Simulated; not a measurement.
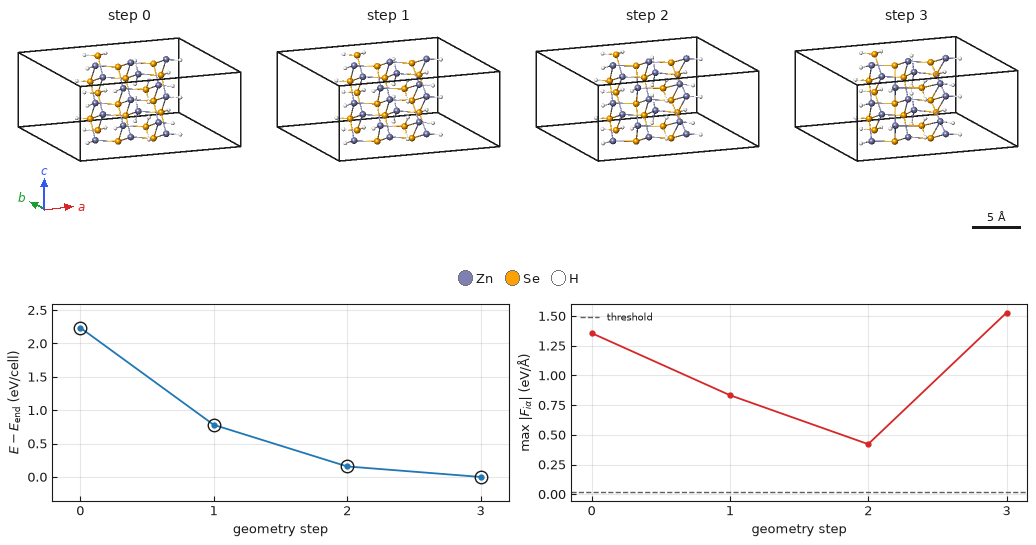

Frames of a relaxation of a wire of composition Zn₇H₁₂Se₇, marked on the history of the run. The picture is a ball-and-stick view of the 2 repeat of the cell, with the vacuum cut short, seen slightly off an axis.

Case: wire along [1 1 0], 14 atoms a period, capped with H.

Computed with DFT PBE, scalar-relativistic, plane waves, PAW. Settings: plane-wave cutoff 420 eV; k-point mesh 1 × 1 × 8; occupations gaussian; smearing width 0.05 eV; no spin polarisation; cell relaxed at fixed a, b, alpha, beta, gamma; force threshold 0.02 eV/Å; at most 45 steps.

Q: Describe the path.

A: The run was cut off at its time limit before the relaxation converged, so the last structure is only a point on the way. After 3 geometry steps the energy has fallen by 2.238 eV per cell of the calculation. The largest force component goes from 1.4 to 1.5 eV/Å. A Zn atom moves most relative to the centre of the atoms: 0.58 Å. Largest moves by element: Zn 0.58 Å, H 0.43 Å, Se 0.34 Å. Along the periodic axis the drawn cell goes c 8.106 → 8.267 Å (+2.0 %). Among the contacts that change: H–H 1.522 → 0.802 Å, Se–Zn 2.482 → 2.850 Å, Se–Zn 2.482 → 2.801 Å, Se–Zn 2.482 → 2.712 Å. New near contacts form, among them: H–H (1.52 → 0.80 Å). Bond angles that change, for instance: H–Zn–H 109.5° → 139.1°, Se–Zn–H 109.5° → 134.2°, Zn–Se–Zn 109.5° → 132.6°. From step 0 to 1: Zn atoms move most (0.19 Å), energy −1.456 eV per cell of the calculation. From step 1 to 2: a Zn atom moves most (0.19 Å), energy −0.624 eV per cell of the calculation. From step 2 to 3: a Zn atom moves most (0.19 Å), energy −0.158 eV per cell of the calculation.

```
step  E − E(0), meV/atom  largest force component, eV/Å
   0                0.00                         1.3568
   1              -56.00                         0.8341
   2              -80.00                         0.4218
   3              -86.06                         1.5282
```

The PBE cell relaxation behind this (26 atoms in its input) was stopped at its time limit after 4.7 min of wall time on 4 threads of Arm Neoverse V2, with a peak memory of 3.6 GiB. The command was `dft run input.yaml --threads 4 --pin off --max-ram 11264MiB --backend cpu --events-out ev --progress --plain --runs-dir out`. The host was shared with other jobs. The program was a development build.
